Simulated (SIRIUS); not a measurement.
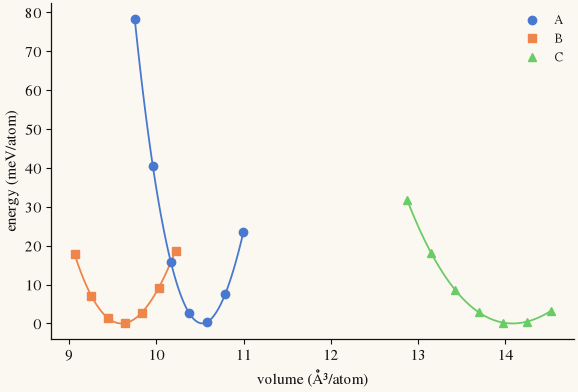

Plotted: energy against volume, with one curve for each compound, for CuO, LiPd and WC (all in space group P-6m2 (No. 187)). The labels are replaced by letters.

Calculation (SIRIUS 7.12.0): all-electron LAPW DFT, no spin polarisation; energies at scaled volumes of the given cell, shape and fractions fixed, counted from the fit's minimum, third-order Birch-Murnaghan fit. Level: PBE.

- occupations: Fermi–Dirac
- smearing width: 0.05 eV
- potentials: all electron FP LAPW

Which letter stands for which compound?

Answer. A: WC; B: CuO; C: LiPd.

Limits of the calculation: shape and atomic fractions are frozen while scaling, which makes layered, chain and framework solids too stiff.

Run times: 3 timed runs behind this (PBE equation of state; inputs of 2 atoms) took 5.8 to 14 min of wall time each, on one thread of Arm Neoverse V1 or Arm Neoverse V2. The hosts were shared with other jobs, which can slow a run.
